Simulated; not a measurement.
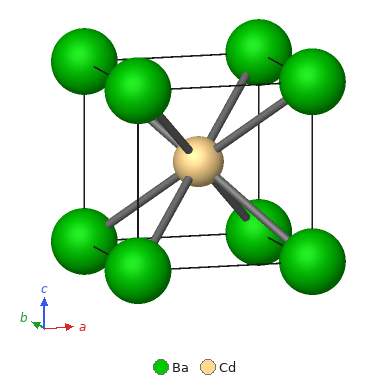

Ball-and-stick drawing of the structure, looking slightly off an axis. One conventional unit cell is framed, with atoms on its boundary repeated. Cell: a = 4.26 Å, b = 4.26 Å, c = 4.26 Å, α = 90.00°, β = 90.00°, γ = 90.00°.

The initial geometry was a structure listed in the Materials Project. Earlier steps of the study may have refined or changed the cell and positions. It was run through an electronic-structure code as a DFT input.

**What structure is drawn here?**

Chemical formula BaCd. It is primitive cubic, space group Pm-3m (No. 221). The prototype is caesium chloride (CsCl, B2) type. One cell contains 1 Ba, 1 Cd, 2 atoms in all. The coordination shell of Ba holds eight Cd in a cubic arrangement at about 3.7 Å. Cd is coordinated by eight Ba in a cubic arrangement at about 3.7 Å. The bonds build a three-dimensional framework.

The numbers come from an electronic-structure code, DFT PBE, scalar-relativistic, plane waves, PAW, using an energy cutoff of 420 eV, a 10×10×10 k-point mesh, Gaussian smearing of 0.1 eV, no spin polarisation.

**How large a gap does the method give, if there is one?**

A metal: bands cross the Fermi level.

**How are the electrons shared out in a Bader analysis?**

Ba +0.98 e; Cd -0.98 e.

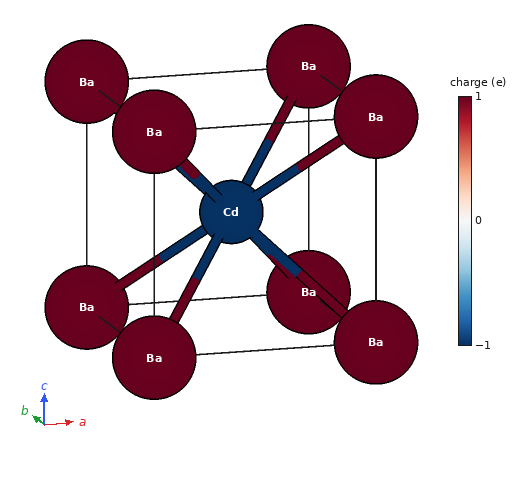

The atoms coloured by those charges. The run's cell of 2 atoms is drawn.

**Are forces and stress small enough to call this relaxed?**

Yes. All forces vanish to within 0.01 eV/Å. The pressure is 0.0 GPa, close to zero.

The PBE single point behind this (2 atoms in its input) took 19 s of wall time on one thread (processor not recorded). The program was a development build.
